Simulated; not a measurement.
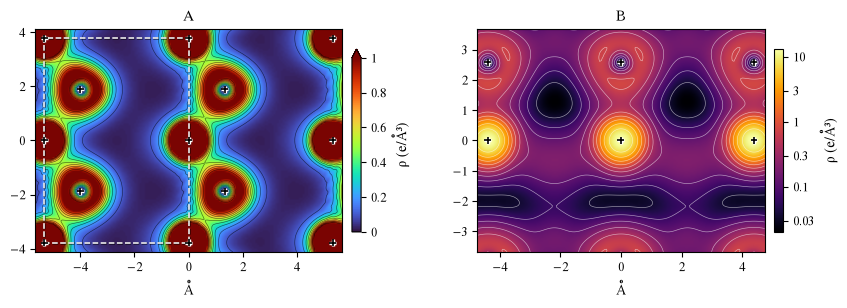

The valence electron density of 2 systems, each on a plane through atoms (crosses mark nuclei in the plane).

Method: DFT, r2SCAN, plane waves, PAW.

System 1: InP, the (100) plane of the conventional cell. Space group P6₃mc; a structure from a database of computed crystals, not necessarily the ambient phase; started from the database structure prototype, which need not be the ambient phase; changed on purpose from its base cell (epitaxial xy strain +5.4%); computed pressure about −4 GPa in this cell.

```
In P
1.0
     4.39390    0.00000    0.00000
    -2.19695    3.80523    0.00000
     0.00000    0.00000    6.66394
In P
2 2
Direct
  0.66667 0.33333 0.49420
  0.33333 0.66667 0.99420
  0.66667 0.33333 0.88080
  0.33333 0.66667 0.38080
```

System 2: ZnS, the (110) plane of the conventional cell. Space group F-43m; started from the zincblende prototype, which need not be the ambient phase; changed on purpose from its base cell (hydrostatic strain -1.0%); computed pressure about 3 GPa in this cell.

```xyz
8
Lattice="5.3343 0.0000 0.0000 0.0000 0.0000 -5.3343 0.0000 5.3343 0.0000" Properties=species:S:1:pos:R:3 pbc="T T T"
Zn    2.6671    0.0000   -2.6671
Zn    0.0000    2.6671   -2.6671
Zn    0.0000    0.0000    0.0000
Zn    2.6671    2.6671    0.0000
S     1.3336    1.3336   -4.0007
S     4.0007    4.0007   -4.0007
S     4.0007    1.3336   -1.3336
S     1.3336    4.0007   -1.3336
```

Match each panel to its system.

Panel A is system 2, ZnS: the plane holds Zn and S. Zn–S (2.31 Å): the density is about 0.54 e/Å³ at the midpoint. Panel B is system 1, InP: the plane holds In and P. In–P (2.58 Å): ρ is about 0.44 e/Å³ halfway.

Time and hardware: of two timed runs behind this (r2SCAN single point; inputs of 2 to 4 atoms), the shorter took 0.58 s of wall time and the longer 3.3 s, on 4 threads of AMD EPYC 9R45 (Zen 5). Launch command: `dft run input.yaml --threads 4 --pin off --max-ram 4608MiB --backend cpu --events-out ev --progress --plain --runs-dir out`. The hosts were shared with other jobs. The program was a development build.
